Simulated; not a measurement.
# NaCuO2: what the fields show

Input file:

```
crystal:
  lattice:
    - [3.2089268718, -1.3706045257, -0.007047342]
    - [3.2089268718, 1.3706045257, -0.007047342]
    - [-3.111212795, 0.0, 5.2506597918]
  atoms:
    - { symbol: Na, position: [0.0, 0.0, 0.5] }
    - { symbol: Cu, position: [0.0, 0.0, 0.0] }
    - { symbol: O, position: [0.5680527122, 0.5680527122, 0.2259937191] }
    - { symbol: O, position: [0.4319472878, 0.4319472878, 0.7740062809] }
kpoints:
  mp_grid: { grid: [8, 8, 4] }
  band_path:
    path:
      - [0.0, 0.0, 0.0]
      - [-0.3117822109, 0.3117822109, 0.0]
      - [-0.6882177891, -0.3117822109, 0.0]
      - [-0.5, -0.5, 0.0]
      - [-0.5, -0.5, 0.5]
      - [-0.7214587974, -0.2785412026, 0.5]
      - [-0.2785412026, 0.2785412026, 0.5]
      - [0.0, 0.0, 0.5]
      - [-0.5, 0.0, 0.5]
      - [-0.1671247216, 0.1671247216, 0.5]
      - [-0.138021, 0.138021, -0.5]
    npoints: 1
hamiltonian:
  xc: hse06
scf:
  occupations: { method: fixed }
  n_extra_bands: 5
output:
  forces: true
  stress: true
  eigenvalues: true
  write_density: true
  write_potential: true
  elf: true
  volumetric_format: npy
```

Command:

```sh
dft run input.yaml --threads 4 --pin off --max-ram 3686MiB --backend cpu --events-out ev --progress --plain --runs-dir out
```

Below, planes, directions and counts refer to the conventional cell (a = 6.42 Å, b = 2.74 Å, c = 6.10 Å, α = 90.00°, β = 120.77°, γ = 90.00°).

Space group C2/m; a cell that goes back to a database of computed crystals (as listed there, or changed since), not necessarily the ambient phase; started from the database structure prototype, which need not be the ambient phase; changed on purpose from its base cell (hydrostatic strain +0.4%); computed without spin polarisation.

Computed with DFT, HSE06, plane waves, PAW.

Core electrons are frozen (PAW), and the valence fields are smoothed inside the atomic spheres.

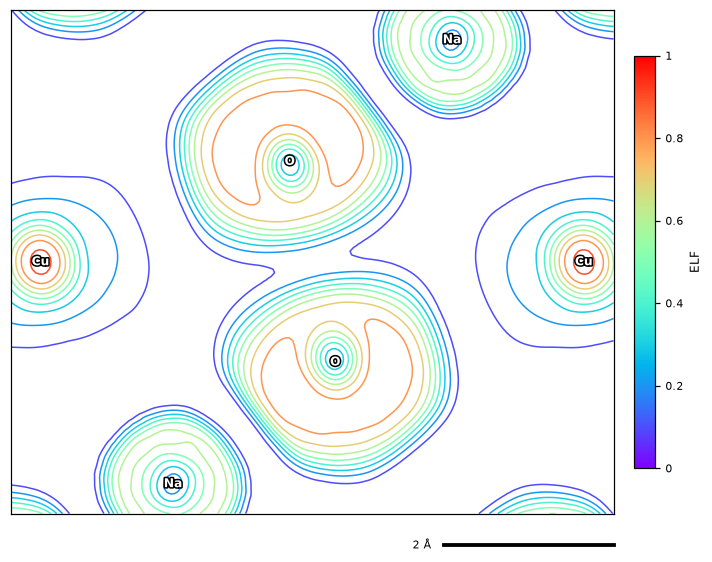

Figure 1. Electron localisation function on the (010) plane of the conventional cell.

**What does the map show?**

Atoms in the plane: Na, Cu and O.
Na–O (2.40 Å): the ELF peaks at about 0.90 in the valence shell of O, 0.6 Å from its nucleus, and is about 0.15 at the midpoint; a largely ionic contact.
The features right at Na and Cu lie inside the PAW spheres, where the map follows smoothed inner orbitals and isn't to be read closely.

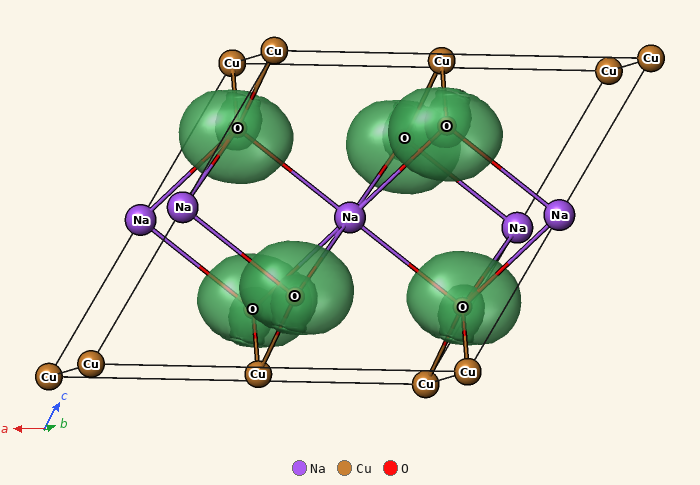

Figure 2. Isosurface of the ELF at 0.75 (green), seen at an oblique angle. Only the valence region is drawn (cores and ρ < 0.01 e/Å³ removed). Sticks mark near contacts.

**Where are the electrons localised?**

The surface consists of four regions wrapped around O (the valence shell of each), counted in one cell of 8 atoms. Regions shared between cells count once.


Cu–O (1.83 Å): the ELF peaks at about 0.80 in the valence shell of O, 0.6 Å from its nucleus, and is about 0.30 at the midpoint. Na–O (2.37 Å): the ELF is about 0.10 at the midpoint (a closed-shell, largely ionic contact).

**Does the calculation give a band gap?**

It is gapped, with a Kohn–Sham gap of 2.5 eV at the computed k-points, an upper bound to the gap of this method.

Run time: the HSE06 single point behind this (4 atoms in its input) took 2.8 min of wall time on 4 threads of Arm Neoverse N1, with a peak memory of 2.4 GiB. The host was shared, so the time is rough. The program was a development build.
